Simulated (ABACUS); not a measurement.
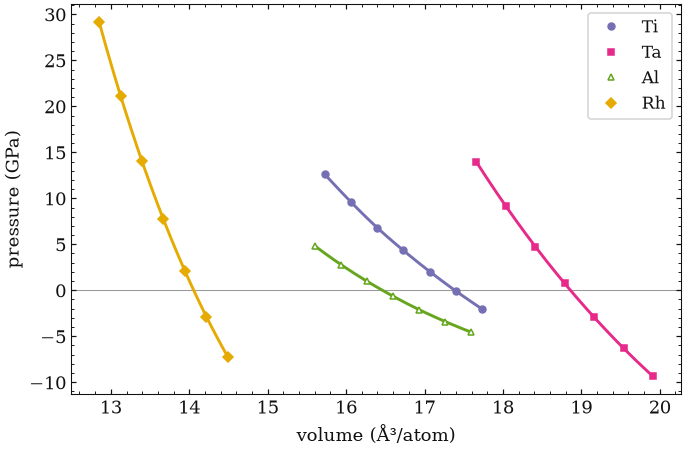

The picture above shows the pressure against volume, with one curve for each element, for Al, Rh, Ta and Ti (all in space group Fm-3m (No. 225)).

How it was computed, with ABACUS 3.10.1: DFT in plane waves or numerical atomic orbitals with pseudopotentials, no spin polarisation; energies at scaled volumes of the given cell, shape and fractions fixed, counted from the fit's minimum, third-order Birch-Murnaghan fit. Level: PBE.

```csv
setting,value
occupations,Fermi–Dirac
smearing width,0.05 eV
potentials,PseudoDojo NC SR 0.4.1 PBE standard
```

Settings that differ: Ti: density cutoff 4570 eV, wave cutoff 1140 eV, k mesh 11×11×11; Ta: density cutoff 3160 eV, wave cutoff 789 eV, k mesh 11×11×11; Al: density cutoff 2230 eV, wave cutoff 558 eV, k mesh 11×11×11; Rh: density cutoff 4840 eV, wave cutoff 1210 eV, k mesh 12×12×12.

Order the curves by fitted equilibrium volume, smallest first.

Rh 14.062, Al 16.464, Ti 17.381, Ta 18.864 Å³/atom.

Order the curves by fitted bulk modulus, smallest first.

Al 79.6, Ti 106.1, Ta 189.7, Rh 257.8 GPa.

Time and hardware: 32 timed runs behind this (PBE equation of state) needed 1.4 to 39 s of wall time each (median 1.7 s), on 4 MPI ranks of various AMD EPYC and Intel Xeon processors. Launch command: `OMP_NUM_THREADS=1 mpirun -np 4 abacus > log`. The hosts were shared with other jobs, which can slow a run.
